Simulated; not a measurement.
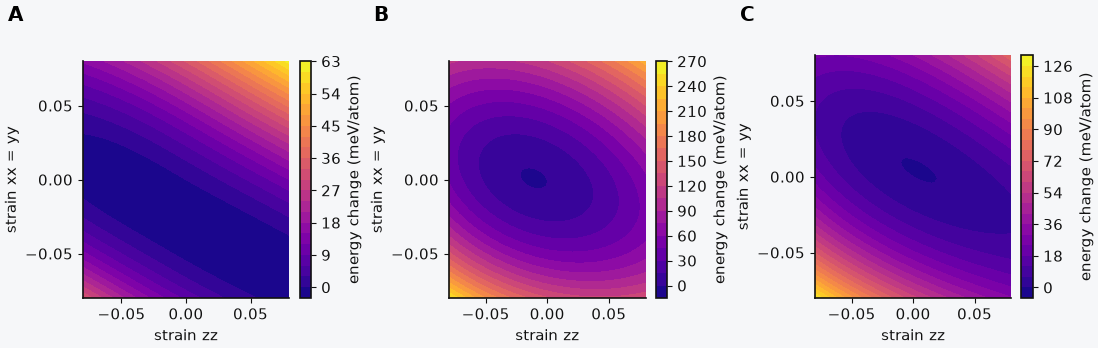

Each panel shows the map of the energy change over strain zz and strain xx = yy for one of these solids: Ba, Im-3m (No. 229), 62.5 Å³/atom; Li, Im-3m (No. 229), 21.4 Å³/atom; Y, P6_3/mmc (No. 194), 33.2 Å³/atom.

Computed with an electronic-structure code: biaxial strain in the xy plane and strain along z of a crystal, fractional coordinates fixed, by plane-wave density functional theory with PAW datasets, free energies less that of the undisturbed cell, pressure positive in compression. Level: PBE, no spin polarisation.

### Match the panels to the solids.

A is Li (energy change from −2.69 meV/atom to 61.17 meV/atom); B is Y (energy change from 0 meV/atom to 257 meV/atom); C is Ba (energy change from 0 meV/atom to 127 meV/atom).

For Ba, limits of the calculation: reference crystal is not relaxed.

For Li, limits of the calculation: reference crystal is not relaxed.

For Y, limits of the calculation: reference crystal is not relaxed.

Run times: 75 of the runs behind this (PBE single point) took 2.3 to 11 s of wall time each (median 5.4 s), on one thread of various AMD EPYC and Arm Neoverse processors. The hosts were shared, and the program was a development build.
